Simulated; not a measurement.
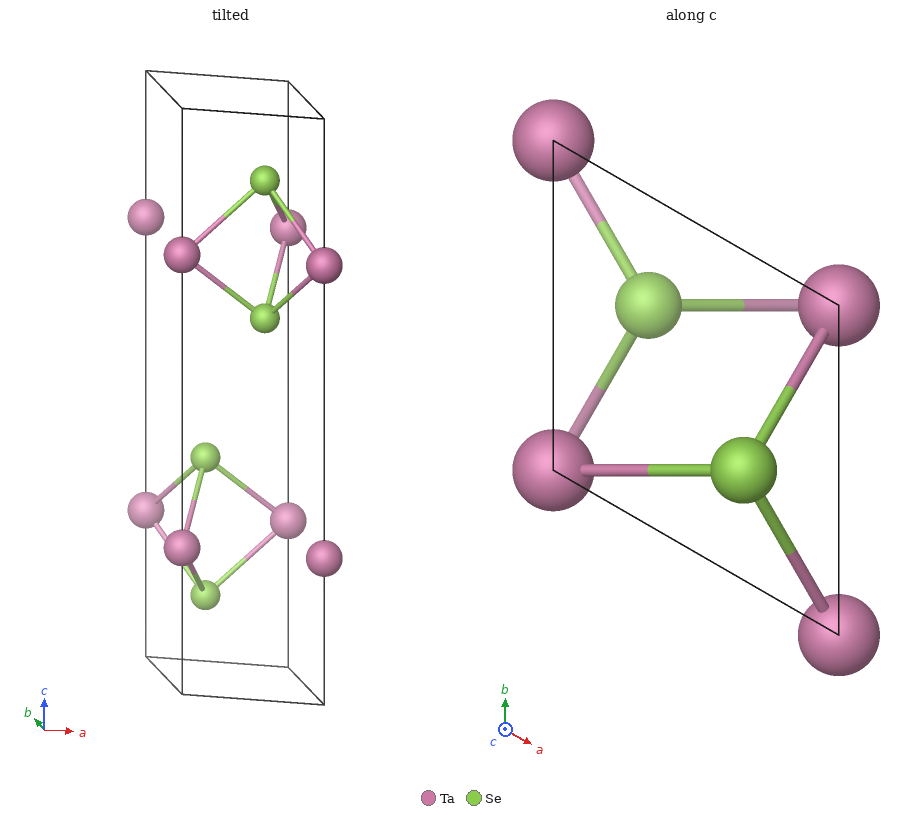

Ball-and-stick drawing of the structure, looking slightly off an axis and along the c axis. The edges of the conventional unit cell are marked.

TaSe2, 2H-NbSe₂ type, space group P6_3/mmc (No. 194), a = 3.471 Å, b = 3.471 Å, c = 14.260 Å, α = 90.00°, β = 90.00°, γ = 120.00°. The structure comes from a structure as deposited in the Crystallography Open Database. Earlier steps of the study, as a rule a relaxation of our own, may have changed the cell and positions, so they can lie some per cent off the listed ones. An electronic-structure calculation with the program was run on it.

This one geometry was computed with an electronic-structure code (DFT, plane waves, PAW) at five levels of theory: PBEsol, PBE, r2SCAN, LDA and PBE with spin-orbit coupling.

Which level gives the highest pressure at this volume, and what does that say about its equilibrium volume?

Answer. Highest: PBE (0.0 GPa) and PBE with spin-orbit coupling (-0.1 GPa), which points to the largest equilibrium volume. Lowest, with the smallest volume: LDA (-5.7 GPa). Levels within 0.5 GPa of each other can't be told apart.

How does the band gap change with the level of theory?

Answer. All levels give a metal.

Collect the results in a table.

Answer.
| level | cutoff (eV) | k-mesh of the run's cell | gap (eV) | pressure (GPa) | absolute moment (μB/atom) |
| --- | --- | --- | --- | --- | --- |
| PBEsol | 420 | 10×10×2 | metal | -3.5 | 0.03 |
| PBE | 420 | 10×10×2 | metal | 0.0 | 0.04 |
| r2SCAN | 500 | 10×10×2 | metal | -0.8 | 0.32 |
| LDA | 420 | 10×10×2 | metal | -5.7 | 0.00 |
| PBE with spin-orbit coupling | 420 | 10×10×2 | metal | -0.1 | 0.00 |

Gaps are taken on the k-mesh, the band path or extra points of each run.

Wall-clock times with 6 atoms in the input: PBEsol single point, 13 s; LDA single point, 14 s; PBE single point, 25 s; r2SCAN single point, 36 s; PBE single point with spin-orbit coupling, 1.8 min. They ran on 4 threads of Intel Xeon Platinum 8259CL (Skylake/Cascade Lake). Launch command: `dft run input.yaml --threads 4 --pin off --max-ram 7168MiB --backend cpu --events-out ev --progress --plain --runs-dir out`. The times give a sense of scale, and aren't a controlled comparison. The hosts were shared, so the times are rough. The program was a development build.
